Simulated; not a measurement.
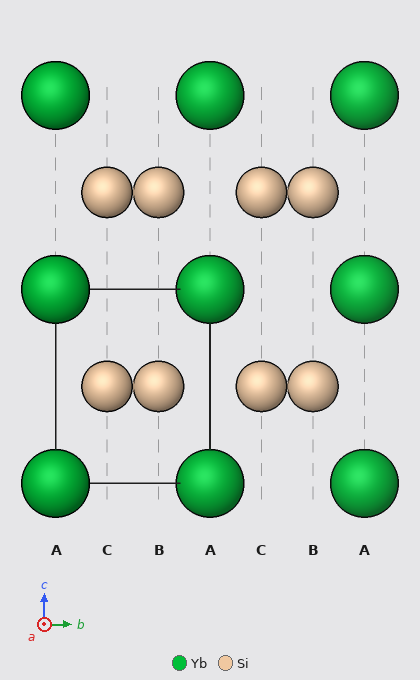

The picture looks along a close-packed row of the hexagonal mesh; c points upwards. The dashed lines mark the three columns A (0, 0), B (1/3, 2/3) and C (2/3, 1/3). The sequence starts with the first layer at or above the cell's origin.

YbSi₂ (space group P6/mmm, No. 191): a calculation's input that goes back to an entry of the Crystallography Open Database (an earlier step may have relaxed or displaced it).

### List the layers of one repeat.

Yb(A) – Si(B)+Si(C) (two layers in 4.09 Å).

Heights of the layers:

```json
{"layer": "1", "atoms (column)": "Yb(A)", "height (Å)": "0.00", "to next (Å)": "2.05"}
{"layer": "2", "atoms (column)": "Si(B)+Si(C)", "height (Å)": "2.05", "to next (Å)": "2.05"}
```

Time and hardware: the calculation behind this (3 atoms in its input) took 62 s on one thread (processor not recorded). The program was a development build.
